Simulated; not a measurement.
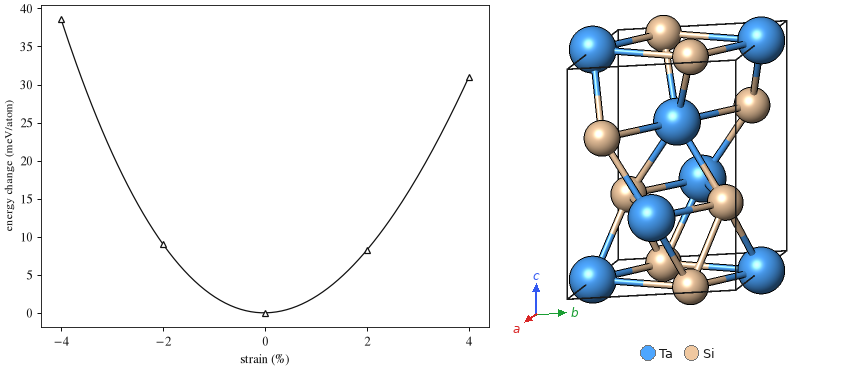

Energy change against strain for TaSi₂, space group P6_422 (No. 181). The cell is drawn beside the plot.

The energy rises on both sides of the starting structure, which is therefore a minimum along this path. The energy change is 38.56 meV/atom at strain −4 % and 30.97 meV/atom at 4 %; the lowest computed point is at strain 0 % (0.00 meV/atom), and no other minimum shows. The solid is metallic at every point.

Method: energy, stress and cell of a relaxed crystal along a series of strains, atoms and what the cell freedom names relaxed within the symmetry; plane waves with PAW datasets, Γ-centred k mesh; energies extrapolated to zero smearing. Level: r2SCAN, no spin polarisation.

- wave cutoff: 500 eV
- k mesh: 12×12×6
- occupations: Gaussian
- smearing width: 0.1 eV
- strain kind: stretch along c with a and b held
- cell freedom: cell held, only c stretched

Cell as given: a = 4.780 Å, b = 4.780 Å, c = 6.555 Å, α = 90.00°, β = 90.00°, γ = 120.00°; 9 atoms.

Wall-clock times with 9 atoms in the input: r2SCAN single point, 23 s; r2SCAN relaxation (4 runs), 69 to 78 s each. They ran on 2 threads of Intel Xeon Platinum 8375C (Ice Lake). Each time covers all that its run computed. The hosts were shared, and the program was a development build.
